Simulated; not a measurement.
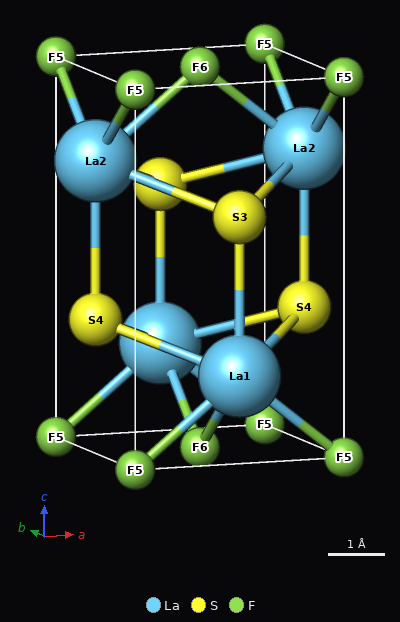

**Figure 1.** The input geometry (ball-and-stick view of the cell of the calculation, seen slightly off an axis; atoms are numbered from 1 in the order of the input).

# Geometry relaxation, with input and output: LaSF (part 1 of 2)

System: LaSF (6 atoms in the cell).
Method: DFT PBE, scalar-relativistic, plane waves, PAW, no spin polarisation.

The structure derives from an entry of the Crystallography Open Database. Figures and captions count atoms from 1; the log counts them from 0 in places.

**Log**
```
Engine: dft, x86_64-unknown-linux-gnu
Pseudopotentials: kind: paw
Pseudopotential: La, paw, valence charge 11, recommended cutoff 420 eV (normal), La.paw
Pseudopotential: S, paw, valence charge 6, recommended cutoff 420 eV (normal), S.paw
Pseudopotential: F, paw, valence charge 7, recommended cutoff 420 eV (normal), F.paw
Functional definition: PBE
  parameter kappa = 0.804
  parameter beta = 0.06672455060314922
  exchange = pbe_x(kappa = kappa, mu = beta*pi^2/3)
  correlation = pbe_c(beta = beta)
Crystal: 6 atoms, lattice volume = 114.883 Å³
Basis set: ecut = 420 eV, 2255 PW (Γ), exchange–correlation on 60×60×96 points (8 copies of the dense FFT grid, shifted against one another)
Bands: 30, of which v1, the nominal top of the filled ones, is band 24 counted from 1 (23 counted from 0)
Symmetry: 16 space group operations
Space group: P4/nmm (ITA 129), of the structure as read, at distance tolerance 4.9e-5 Å
k-points: 45 of 256
Non-local potential: La, projectors of the file, l = 0: 3, l = 1: 2, l = 2: 2, l = 3: 3
Non-local potential: S, projectors of the file, l = 0: 2, l = 1: 2, l = 2: 2
Non-local potential: F, projectors of the file, l = 0: 2, l = 1: 2, l = 2: 1
PAW form: soft (Blöchl's): semilocal exchange-correlation on the pseudo side does not see the compensation charge
PAW one-centre angular grid: La, 590 points (default); XC on 64 Gauss nodes
PAW one-centre angular grid: S, 110 points (default); XC on 64 Gauss nodes
PAW one-centre angular grid: F, 110 points (default); XC on 64 Gauss nodes
Initial density: superposition of atomic densities (neutral atoms: chi_scale 0, normalization atom), corrected by the library's trained network
Initial wavefunctions: pseudopotential atomic-orbital guess
Functional: x = pbe(κ = 0.804, μ = 0.2195149727645171), c = pbe(β = 0.06672455060314922)
SCF iter   1: F=—  HF=-15934.114241 eV  |F-HF|=—  |Δ(HF+E_count)|=         —  Δρ=2.94e-3  dr2=2.67e-3  ethr=1.77e-3  ⟨swp⟩=5.3  Hψ=6010  notcnv=0
preconditioner: auto → Resta (q_TF=auto, 2.359 Å⁻¹)  ε∞=5.3  [insulator: Δε(μ)=1.503 eV  Ē_g=10.617 eV  σ=0.050 eV  W_gap=1.00  n_scr=20 (ndim 8)  ℏωp=21.9 eV  f_vac=0.000  D(μ)=0.00/eV (n_scr^D=0)  ε∞_Penn≈5.3]
SCF iter   2: F=—  HF=-15934.117548 eV  |F-HF|=—  |Δ(HF+E_count)|=   3.31e-3  Δρ=1.65e-3  dr2=8.49e-4  ethr=5.55e-6  ⟨swp⟩=2.3  Hψ=2827  notcnv=0  defer=2
SCF iter   3: F=—  HF=-15934.119346 eV  |F-HF|=—  |Δ(HF+E_count)|=   1.80e-3  Δρ=1.02e-4  dr2=9.14e-6  ethr=1.77e-6  ⟨swp⟩=2.0  Hψ=2240  notcnv=0  defer=2
SCF iter   4: F=—  HF=-15934.119494 eV  |F-HF|=—  |Δ(HF+E_count)|=   1.49e-4  Δρ=2.38e-5  dr2=8.28e-7  ethr=1.90e-8  ⟨swp⟩=2.0  Hψ=2391  notcnv=0  defer=2
SCF iter   5: F=—  HF=-15934.119495 eV  |F-HF|=—  |Δ(HF+E_count)|=   6.19e-7  Δρ=1.82e-5  dr2=2.88e-7  ethr=1.72e-9  ⟨swp⟩=2.0  Hψ=2319  notcnv=0  defer=2
SCF iter   6: F=-15934.119495 eV  HF=-15934.119495 eV  |F-HF|=2.72e-8  |Δ(HF+E_count)|=   2.03e-8  Δρ=8.69e-6  dr2=5.60e-8  ethr=2.08e-10  ⟨swp⟩=7.8  Hψ=7288  notcnv=0
SCF 1 converged in 6 iterations: F = -15934.119495 eV  dr2 = 5.60e-8
  greatest PAW one-centre occupation: 0.972 electrons in one spin orbital (limit 2), on the La atom at site 1 (counted from 0), in its partial waves of l = 0
relax step   1: F+E_penalty+E_count = -15934.11949489 eV  Δ(F+E_penalty+E_count) = +0.000e0 eV  max|allowed force component| = 1.163e-1 eV/Å  Δτ_max = 0.0000 Å  P = +0.582 GPa  Ω = 114.883 Å³  (6 SCF iters, dr2 threshold 1.00e-7 eV, accepted)
Crystal: 6 atoms, lattice volume = 116.396 Å³
Basis set: ecut = 420 eV, 2271 PW (Γ), exchange–correlation on 60×60×96 points (8 copies of the dense FFT grid, shifted against one another)
Initial density: handed on by an earlier stage of this run
Initial wavefunctions: those handed on with the density
iter 1 solved again at ethr=1.38e-5 eV; its pass at ethr=3.10e-3 eV (dr2=6.64e-3 eV) is discarded
SCF iter   1: F=—  HF=-15934.110903 eV  |F-HF|=—  |Δ(HF+E_count)|=         —  Δρ=2.29e-3  dr2=6.77e-3  ethr=1.38e-5  ⟨swp⟩=2.1  Hψ=8760  notcnv=0
preconditioner: auto → Resta (q_TF=auto, 2.354 Å⁻¹)  ε∞=5.3  [insulator: Δε(μ)=1.474 eV  Ē_g=10.557 eV  σ=0.050 eV  W_gap=1.00  n_scr=20 (ndim 8)  ℏωp=21.8 eV  f_vac=0.000  D(μ)=0.00/eV (n_scr^D=0)  ε∞_Penn≈5.3]
SCF iter   2: F=—  HF=-15934.109603 eV  |F-HF|=—  |Δ(HF+E_count)|=   1.30e-3  Δρ=1.41e-3  dr2=1.73e-3  ethr=1.38e-5  ⟨swp⟩=2.2  Hψ=2156  notcnv=0
SCF iter   3: F=—  HF=-15934.109364 eV  |F-HF|=—  |Δ(HF+E_count)|=   2.39e-4  Δρ=6.02e-4  dr2=5.44e-4  ethr=3.61e-6  ⟨swp⟩=2.0  Hψ=2019  notcnv=0
SCF iter   4: F=—  HF=-15934.109313 eV  |F-HF|=—  |Δ(HF+E_count)|=   5.14e-5  Δρ=1.22e-4  dr2=1.81e-5  ethr=1.13e-6  ⟨swp⟩=2.2  Hψ=2040  notcnv=0
SCF iter   5: F=—  HF=-15934.109318 eV  |F-HF|=—  |Δ(HF+E_count)|=   5.56e-6  Δρ=3.58e-5  dr2=1.86e-6  ethr=3.78e-8  ⟨swp⟩=2.1  Hψ=2392  notcnv=0
SCF iter   6: F=-15934.109319 eV  HF=-15934.109319 eV  |F-HF|=2.49e-8  |Δ(HF+E_count)|=   6.96e-7  Δρ=7.49e-6  dr2=8.80e-8  ethr=1.25e-9  ⟨swp⟩=9.3  Hψ=6691  notcnv=0
SCF 2 converged in 6 iterations: F = -15934.109319 eV  dr2 = 8.80e-8
relax step   2: F+E_penalty+E_count = -15934.10931907 eV  Δ(F+E_penalty+E_count) = +1.018e-2 eV  max|allowed force component| = 2.814e-1 eV/Å  Δτ_max = 0.0344 Å  P = -0.623 GPa  Ω = 116.396 Å³  energy of the carried Pulay correction = -1.911e-3 eV  (6 SCF iters, dr2 threshold 6.00e-7 eV, rejected (line search))
Crystal: 6 atoms, lattice volume = 115.682 Å³
iter 1 solved again at ethr=4.87e-6 eV; its pass at ethr=3.10e-3 eV (dr2=2.34e-3 eV) is discarded
SCF iter   1: F=—  HF=-15934.122353 eV  |F-HF|=—  |Δ(HF+E_count)|=         —  Δρ=1.50e-3  dr2=2.33e-3  ethr=4.87e-6  ⟨swp⟩=3.1  Hψ=8939  notcnv=0
preconditioner: auto → Resta (q_TF=auto, 2.356 Å⁻¹)  ε∞=5.3  [insulator: Δε(μ)=1.482 eV  Ē_g=10.553 eV  σ=0.050 eV  W_gap=1.00  n_scr=20 (ndim 8)  ℏωp=21.8 eV  f_vac=0.000  D(μ)=0.00/eV (n_scr^D=0)  ε∞_Penn≈5.3]
SCF iter   2: F=—  HF=-15934.121922 eV  |F-HF|=—  |Δ(HF+E_count)|=   4.31e-4  Δρ=8.70e-4  dr2=5.75e-4  ethr=4.85e-6  ⟨swp⟩=2.5  Hψ=2202  notcnv=0
SCF iter   3: F=—  HF=-15934.121863 eV  |F-HF|=—  |Δ(HF+E_count)|=   5.92e-5  Δρ=3.74e-4  dr2=1.60e-4  ethr=1.20e-6  ⟨swp⟩=2.1  Hψ=2127  notcnv=0
SCF iter   4: F=—  HF=-15934.121837 eV  |F-HF|=—  |Δ(HF+E_count)|=   2.53e-5  Δρ=8.92e-5  dr2=1.17e-5  ethr=3.33e-7  ⟨swp⟩=2.0  Hψ=2205  notcnv=0
SCF iter   5: F=—  HF=-15934.121957 eV  |F-HF|=—  |Δ(HF+E_count)|=   1.20e-4  Δρ=2.37e-5  dr2=8.77e-7  ethr=2.44e-8  ⟨swp⟩=2.0  Hψ=2277  notcnv=0
SCF iter   6: F=—  HF=-15934.121957 eV  |F-HF|=—  |Δ(HF+E_count)|=   7.02e-7  Δρ=6.08e-6  dr2=6.01e-8  ethr=1.83e-9  ⟨swp⟩=2.0  Hψ=2188  notcnv=0
SCF iter   7: F=—  HF=-15934.121957 eV  |F-HF|=—  |Δ(HF+E_count)|=   2.38e-8  Δρ=1.26e-6  dr2=2.16e-9  ethr=1.25e-10  ⟨swp⟩=2.0  Hψ=2378  notcnv=0
SCF iter   8: F=—  HF=-15934.121957 eV  |F-HF|=—  |Δ(HF+E_count)|=   1.47e-9  Δρ=2.15e-7  dr2=4.85e-11  ethr=4.51e-12  ⟨swp⟩=2.1  Hψ=2319  notcnv=0
SCF iter   9: F=-15934.121957 eV  HF=-15934.121957 eV  |F-HF|=1.82e-12  |Δ(HF+E_count)|=  8.55e-11  Δρ=3.66e-8  dr2=1.17e-12  ethr=1.00e-12  ⟨swp⟩=7.4  Hψ=6364  notcnv=0
SCF 3 converged in 9 iterations: F = -15934.121957 eV  dr2 = 1.17e-12
relax step   3: F+E_penalty+E_count = -15934.12195675 eV  Δ(F+E_penalty+E_count) = -2.462e-3 eV  max|allowed force component| = 2.598e-3 eV/Å  Δτ_max = 0.0104 Å  P = -0.071 GPa  Ω = 115.682 Å³  energy of the carried Pulay correction = -1.013e-3 eV  (9 SCF iters, accepted)
Crystal: 6 atoms, lattice volume = 115.569 Å³
iter 1 solved again at ethr=1.36e-7 eV; its pass at ethr=3.10e-3 eV (dr2=6.54e-5 eV) is discarded
SCF iter   1: F=—  HF=-15934.122048 eV  |F-HF|=—  |Δ(HF+E_count)|=         —  Δρ=1.64e-4  dr2=6.60e-5  ethr=1.36e-7  ⟨swp⟩=3.3  Hψ=8835  notcnv=0
preconditioner: auto → Resta (q_TF=auto, 2.357 Å⁻¹)  ε∞=5.3  [insulator: Δε(μ)=1.487 eV  Ē_g=10.576 eV  σ=0.050 eV  W_gap=1.00  n_scr=20 (ndim 8)  ℏωp=21.8 eV  f_vac=0.000  D(μ)=0.00/eV (n_scr^D=0)  ε∞_Penn≈5.3]
SCF iter   2: F=—  HF=-15934.122147 eV  |F-HF|=—  |Δ(HF+E_count)|=   9.96e-5  Δρ=8.44e-5  dr2=1.36e-5  ethr=1.36e-7  ⟨swp⟩=2.3  Hψ=2111  notcnv=0
SCF iter   3: F=—  HF=-15934.122142 eV  |F-HF|=—  |Δ(HF+E_count)|=   5.01e-6  Δρ=3.68e-5  dr2=4.13e-6  ethr=2.82e-8  ⟨swp⟩=2.6  Hψ=2409  notcnv=0
SCF iter   4: F=—  HF=-15934.122141 eV  |F-HF|=—  |Δ(HF+E_count)|=   1.29e-6  Δρ=1.34e-5  dr2=2.20e-7  ethr=8.60e-9  ⟨swp⟩=2.0  Hψ=2181  notcnv=0
SCF iter   5: F=-15934.122141 eV  HF=-15934.122141 eV  |F-HF|=2.64e-9  |Δ(HF+E_count)|=   2.32e-9  Δρ=3.31e-6  dr2=1.23e-8  ethr=5.75e-11  ⟨swp⟩=5.6  Hψ=7247  notcnv=0
SCF 4 converged in 5 iterations: F = -15934.122141 eV  dr2 = 1.23e-8
relax step   4: F+E_penalty+E_count = -15934.12214109 eV  Δ(F+E_penalty+E_count) = -1.843e-4 eV  max|allowed force component| = 8.288e-3 eV/Å  Δτ_max = 0.0006 Å  P = +0.024 GPa  Ω = 115.569 Å³  energy of the carried Pulay correction = -8.705e-4 eV  (5 SCF iters, dr2 threshold 2.76e-8 eV, accepted)
Initial wavefunctions: pseudopotential atomic-orbital guess (no wavefunctions were taken with the density)
iter 1 solved again at ethr=7.93e-8 eV; its pass at ethr=3.10e-3 eV (dr2=3.81e-5 eV) is discarded
SCF iter   1: F=—  HF=-15934.122893 eV  |F-HF|=—  |Δ(HF+E_count)|=         —  Δρ=4.02e-5  dr2=2.55e-7  ethr=7.93e-8  ⟨swp⟩=4.7  Hψ=10352  notcnv=0
preconditioner: auto → Resta (q_TF=auto, 2.357 Å⁻¹)  ε∞=5.3  [insulator: Δε(μ)=1.489 eV  Ē_g=10.578 eV  σ=0.050 eV  W_gap=1.00  n_scr=20 (ndim 8)  ℏωp=21.8 eV  f_vac=0.000  D(μ)=0.00/eV (n_scr^D=0)  ε∞_Penn≈5.3]
SCF iter   2: F=—  HF=-15934.123008 eV  |F-HF|=—  |Δ(HF+E_count)|=   1.15e-4  Δρ=1.83e-5  dr2=7.64e-8  ethr=5.30e-10  ⟨swp⟩=2.0  Hψ=2368  notcnv=0
SCF iter   3: F=—  HF=-15934.123008 eV  |F-HF|=—  |Δ(HF+E_count)|=   5.21e-7  Δρ=8.44e-6  dr2=1.02e-8  ethr=1.59e-10  ⟨swp⟩=2.0  Hψ=1695  notcnv=0
SCF iter   4: F=—  HF=-15934.123008 eV  |F-HF|=—  |Δ(HF+E_count)|=   1.23e-7  Δρ=3.50e-7  dr2=1.47e-10  ethr=2.12e-11  ⟨swp⟩=2.0  Hψ=2129  notcnv=0
SCF iter   5: F=-15934.123008 eV  HF=-15934.123008 eV  |F-HF|=2.36e-11  |Δ(HF+E_count)|=  1.26e-10  Δρ=1.50e-7  dr2=3.30e-11  ethr=1.00e-12  ⟨swp⟩=5.8  Hψ=5567  notcnv=0
SCF 5 converged in 5 iterations: F = -15934.123008 eV  dr2 = 3.30e-11
relax step   5: F+E_penalty+E_count = -15934.12300840 eV  Δ(F+E_penalty+E_count) = -8.673e-4 eV  max|allowed force component| = 8.312e-3 eV/Å  Δτ_max = 0.0000 Å  P = +0.041 GPa  Ω = 115.569 Å³  stress off target by 5.75e-2 GPa  SCF on the basis re-selected at this cell (its energy is not comparable with the rows above)  (5 SCF iters)
basis re-selected at this cell: Δ(F+E_penalty+E_count) = -8.673e-4 eV, ΔP = +0.017 GPa vs the last step (what re-selecting the basis moved, of the pressure what is left beyond the Pulay correction that the steps carried, after the strain that the cell walked since its last selection, with what the two solves' SCF thresholds leave and, on support functions, any second-order correction that the steps lacked; it is no measure of the basis error at this ecutwfc). This SCF's stress stands 5.75e-2 GPa from its target on what of the cell is left free (relax.cell.stress_tol is 4.00e-2 GPa) and its largest allowed force component is 8.31e-3 eV/Å (relax.f_tol is 1.00e-2 eV/Å): not within both, so this SCF does not close the relaxation
Crystal: 6 atoms, lattice volume = 115.617 Å³
iter 1 solved again at ethr=4.21e-8 eV; its pass at ethr=3.10e-3 eV (dr2=2.02e-5 eV) is discarded
SCF iter   1: F=—  HF=-15934.122851 eV  |F-HF|=—  |Δ(HF+E_count)|=         —  Δρ=7.87e-5  dr2=2.16e-5  ethr=4.21e-8  ⟨swp⟩=2.4  Hψ=7923  notcnv=0
preconditioner: auto → Resta (q_TF=auto, 2.356 Å⁻¹)  ε∞=5.3  [insulator: Δε(μ)=1.490 eV  Ē_g=10.578 eV  σ=0.050 eV  W_gap=1.00  n_scr=20 (ndim 8)  ℏωp=21.8 eV  f_vac=0.000  D(μ)=0.00/eV (n_scr^D=0)  ε∞_Penn≈5.3]
SCF iter   2: F=—  HF=-15934.122964 eV  |F-HF|=—  |Δ(HF+E_count)|=   1.12e-4  Δρ=3.48e-5  dr2=3.18e-6  ethr=4.21e-8  ⟨swp⟩=2.0  Hψ=1874  notcnv=0
SCF iter   3: F=—  HF=-15934.122962 eV  |F-HF|=—  |Δ(HF+E_count)|=   1.70e-6  Δρ=1.46e-5  dr2=4.94e-7  ethr=6.63e-9  ⟨swp⟩=2.1  Hψ=2244  notcnv=0
SCF iter   4: F=—  HF=-15934.122962 eV  |F-HF|=—  |Δ(HF+E_count)|=   1.26e-7  Δρ=6.13e-6  dr2=4.65e-8  ethr=1.03e-9  ⟨swp⟩=2.0  Hψ=2321  notcnv=0
SCF iter   5: F=-15934.122962 eV  HF=-15934.122962 eV  |F-HF|=3.66e-10  |Δ(HF+E_count)|=   1.06e-8  Δρ=1.24e-6  dr2=1.37e-9  ethr=1.72e-11  ⟨swp⟩=6.1  Hψ=5482  notcnv=0
SCF 6 converged in 5 iterations: F = -15934.122962 eV  dr2 = 1.37e-9
relax step   6: F+E_penalty+E_count = -15934.12296195 eV  Δ(F+E_penalty+E_count) = +4.645e-5 eV  max|allowed force component| = 2.144e-3 eV/Å  Δτ_max = 0.0005 Å  P = +0.004 GPa  Ω = 115.617 Å³  energy of the carried Pulay correction = -6.033e-5 eV  (5 SCF iters, dr2 threshold 8.27e-9 eV, accepted)
iter 1 solved again at ethr=7.77e-8 eV; its pass at ethr=3.10e-3 eV (dr2=3.73e-5 eV) is discarded
SCF iter   1: F=—  HF=-15934.122850 eV  |F-HF|=—  |Δ(HF+E_count)|=         —  Δρ=2.12e-6  dr2=3.64e-9  ethr=7.77e-8  ⟨swp⟩=4.7  Hψ=10359  notcnv=0
eigensolver tolerance schedule: the retry pair's looser diagonalisation over-reported the residual by 10248.35 of it (diagonalisation noise at 0.35 of the residual, at the tolerance the schedule requests for it); recorded, not acted on — ethr = c·dr2/N_el stays at c = 1.0e-1
preconditioner: auto → Resta (q_TF=auto, 2.356 Å⁻¹)  ε∞=5.3  [insulator: Δε(μ)=1.490 eV  Ē_g=10.577 eV  σ=0.050 eV  W_gap=1.00  n_scr=20 (ndim 8)  ℏωp=21.8 eV  f_vac=0.000  D(μ)=0.00/eV (n_scr^D=0)  ε∞_Penn≈5.3]
SCF iter   2: F=—  HF=-15934.122966 eV  |F-HF|=—  |Δ(HF+E_count)|=   1.16e-4  Δρ=1.15e-6  dr2=1.30e-9  ethr=7.58e-12  ⟨swp⟩=3.1  Hψ=3523  notcnv=0
SCF iter   3: F=—  HF=-15934.122966 eV  |F-HF|=—  |Δ(HF+E_count)|=  7.82e-11  Δρ=7.61e-7  dr2=5.29e-10  ethr=2.71e-12  ⟨swp⟩=1.9  Hψ=1504  notcnv=0
SCF iter   4: F=—  HF=-15934.122966 eV  |F-HF|=—  |Δ(HF+E_count)|=  2.33e-10  Δρ=3.45e-7  dr2=8.73e-11  ethr=1.10e-12  ⟨swp⟩=2.0  Hψ=2241  notcnv=0
SCF iter   5: F=-15934.122966 eV  HF=-15934.122966 eV  |F-HF|=1.27e-11  |Δ(HF+E_count)|=  1.82e-12  Δρ=1.93e-7  dr2=2.82e-11  ethr=1.00e-12  ⟨swp⟩=4.8  Hψ=5004  notcnv=0
SCF 7 converged in 5 iterations: F = -15934.122966 eV  dr2 = 2.82e-11
relax step   7: F+E_penalty+E_count = -15934.12296594 eV  Δ(F+E_penalty+E_count) = -3.986e-6 eV  max|allowed force component| = 2.132e-3 eV/Å  Δτ_max = 0.0000 Å  P = +0.005 GPa  Ω = 115.617 Å³  stress off target by 1.26e-2 GPa  SCF on the basis re-selected at this cell (its energy is not comparable with the rows above)  (5 SCF iters)
```

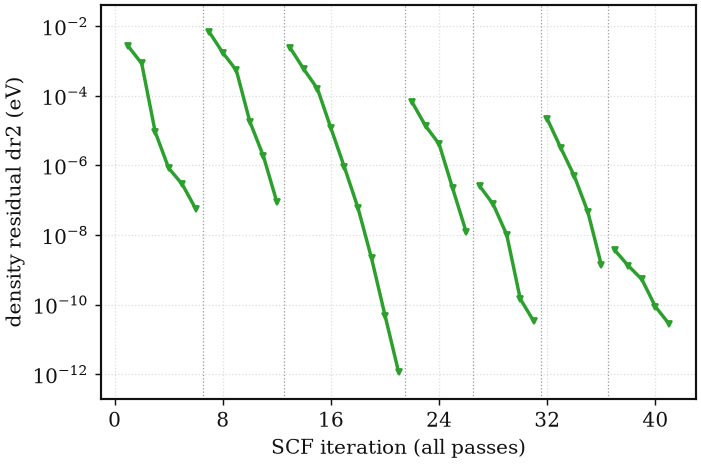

**Figure 2.** Convergence of the self-consistent field: density residual dr2 against the SCF iteration. The dotted lines part the SCF passes of the relaxation: geometry steps, rejected trials and re-solves on a re-selected basis. The 7 passes take 5 to 9 iterations each, 41 in all.

Time and hardware: the PBE cell relaxation behind this (6 atoms in its input) needed 6.1 s on 4 threads of AMD EPYC 9R45 (Zen 5), with a peak memory of 0.62 GiB. The command was `dft run input.yaml --threads 4 --pin off --max-ram 8192MiB --backend cpu --events-out ev --progress --plain --runs-dir out`. The host was shared with other jobs. The program was a development build.
